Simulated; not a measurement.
Here is a crystal structure:

```cif
data_structure
_symmetry_space_group_name_H-M 'P 21/c'
_symmetry_Int_Tables_number 14
_cell_length_a 3.2126
_cell_length_b 4.8370
_cell_length_c 5.7603
_cell_angle_alpha 90.000
_cell_angle_beta 123.482
_cell_angle_gamma 90.000
_cell_volume 74.66
loop_
_atom_site_label
_atom_site_type_symbol
_atom_site_symmetry_multiplicity
_atom_site_Wyckoff_symbol
_atom_site_fract_x
_atom_site_fract_y
_atom_site_fract_z
_atom_site_occupancy
O1 O 4 e 0.70766 0.19774 0.20405 1
W1 W 2 a 0.00000 0.50000 0.50000 1
```

**Summarise the structure in words.**

The material is WO₂. Strictly the space group is P2_1/c (No. 14, within 0.01 Å). It is a distorted form of a primitive tetragonal structure, space group P4_2/mnm (No. 136) within 0.25 Å: rutile. Content of the cell: 2 W, 4 O (Z = 2). Each O atom is coordinated by three W at 2.04 to 2.13 Å. W is coordinated by six O in a distorted octahedral arrangement at 2.04 to 2.13 Å. Some metal-metal contacts may not be counted. The bonds build a three-dimensional framework.

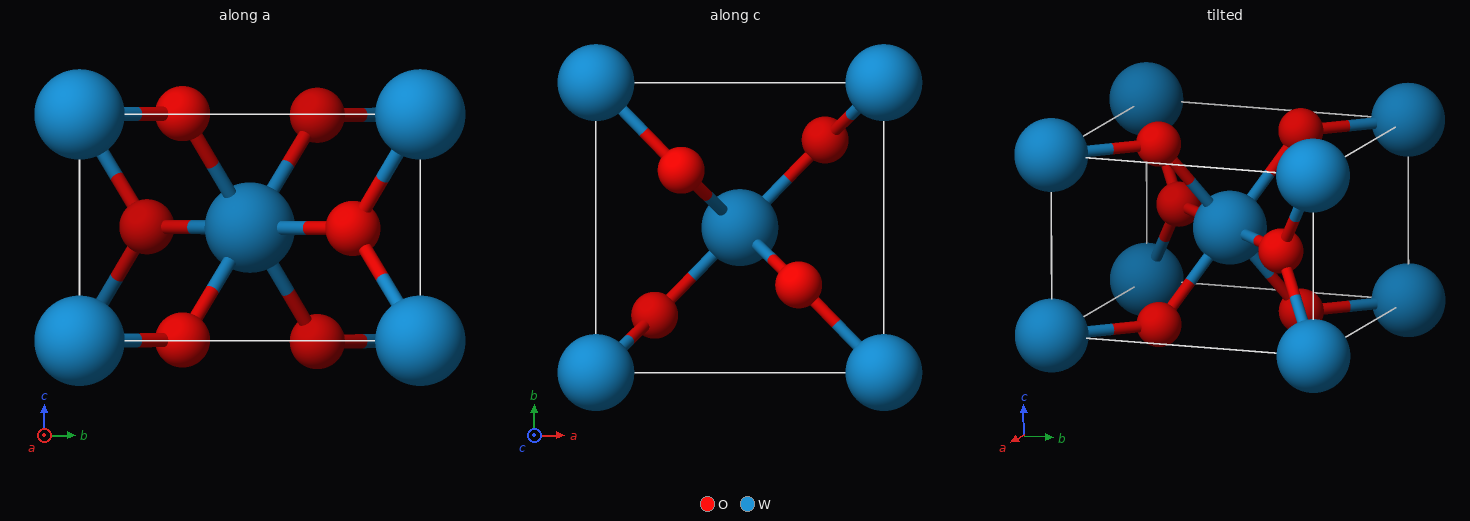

The image is a ball-and-stick drawing of a crystal, viewed along the a axis, along the c axis and slightly off an axis. The lines enclose the unit cell; boundary atoms appear with their images.

Provenance: a structure listed in the Materials Project. Earlier steps of the study may have refined or changed the cell and positions. It was run through an electronic-structure code as a DFT input.

At this level of theory the cell isn't at rest (stretched, at -26 GPa), so its distances can differ from those at equilibrium, the more so the softer the solid.

Run time: the PBEsol single point behind this (6 atoms in its input) took 10 s (wall time) on one thread of Intel Xeon at 2.7 GHz, with a peak memory of 0.41 GiB. Command: `dft run input.yaml --threads 1 --pin off --max-ram 2560MiB --backend cpu --events-out ev --progress --plain --runs-dir out`. The host was shared with other jobs. The program was a development build.
